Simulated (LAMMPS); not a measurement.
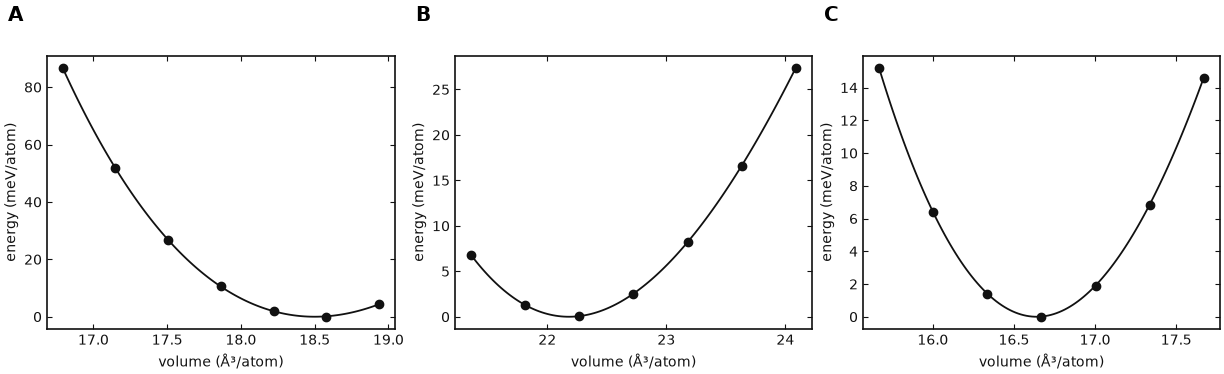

Each panel shows the energy against volume for one of these solids: Al, P6_3/mmc (No. 194); Cd, Im-3m (No. 229); MoS₂, P6_3/mmc (No. 194).

Method: interatomic potential or force field; energies at scaled volumes of the given cell, shape and fractions fixed unless a setting frees them, counted from the fit's minimum, third-order Birch-Murnaghan fit (LAMMPS 22 Jul 2025 update 4).

> Match the panels to the solids.

A is MoS₂ (energy from −0.02 meV/atom to 86.68 meV/atom, V0 18.5 Å³/atom, B0 143 GPa); B is Cd (energy from 0.07 meV/atom to 27.36 meV/atom, V0 22.18 Å³/atom, B0 65.2 GPa); C is Al (energy from 0.01 meV/atom to 15.20 meV/atom, V0 16.64 Å³/atom, B0 79.5 GPa).

For Al, limits of the calculation: the atomic fractions, and in a volume scan the shape, are frozen while scaling, which makes layered, chain and framework solids too stiff.

For MoS₂, limits of the calculation: the atomic fractions, and in a volume scan the shape, are frozen while scaling, which makes layered, chain and framework solids too stiff.

Time and hardware: 3 timed runs behind this needed 0.16 to 0.23 s of wall time each, on one thread of various Arm Neoverse and Intel Xeon processors. Launch command: `lmp -in in.lammps -log none -nocite`. The hosts were shared with other jobs, which can slow a run.
